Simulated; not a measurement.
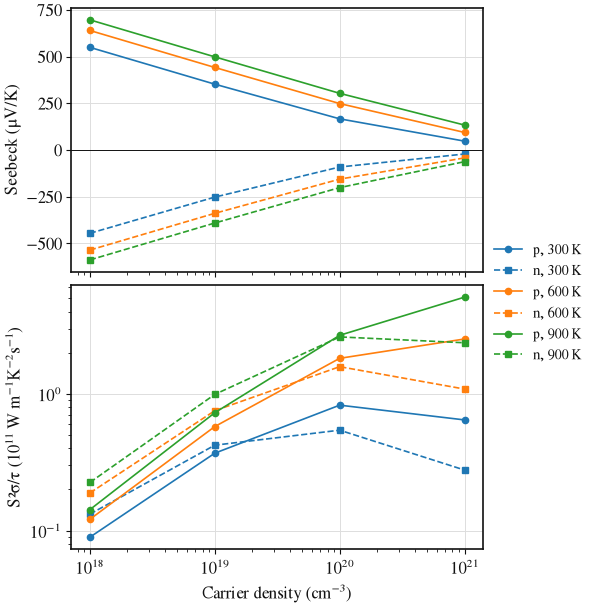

Seebeck coefficient and power factor over the relaxation time against doping (rigid bands, constant relaxation time, mean of three directions).

Structure: BN, space group P6_3mc (No. 186), 4 atoms in the cell.

Method: DFT PBE, scalar-relativistic, plane waves, PAW, no spin polarisation, 12×12×6 k mesh, 420 eV cutoff.

### What are the Seebeck coefficients at 300 K and 10¹⁹ cm⁻³, and what do they say about the bands?

At 300 K and 10¹⁹ cm⁻³ the Seebeck coefficient is 352 μV/K for holes and −252 μV/K for electrons; the larger size for holes shows the larger density-of-states mass of the valence band.

### How does the Seebeck coefficient move with doping and temperature?

At 300 K it goes from 549 to 48 μV/K for holes and from −446 to −21 μV/K for electrons between 10¹⁸ cm⁻³ and 10²¹ cm⁻³, so its size falls as carriers are added. At 10¹⁹ cm⁻³ the hole value goes from 352 to 499 μV/K on heating to 900 K.

The bands are interpolated from a finite k mesh, so the values are approximate.

Run time: the run behind this (4 atoms in its input, 2 SCF iterations) took 1.8 min on one thread of AMD EPYC 7R43 (Zen 3), with a peak memory of 0.79 GiB. The host was shared, so the time is rough. The program was a development build.
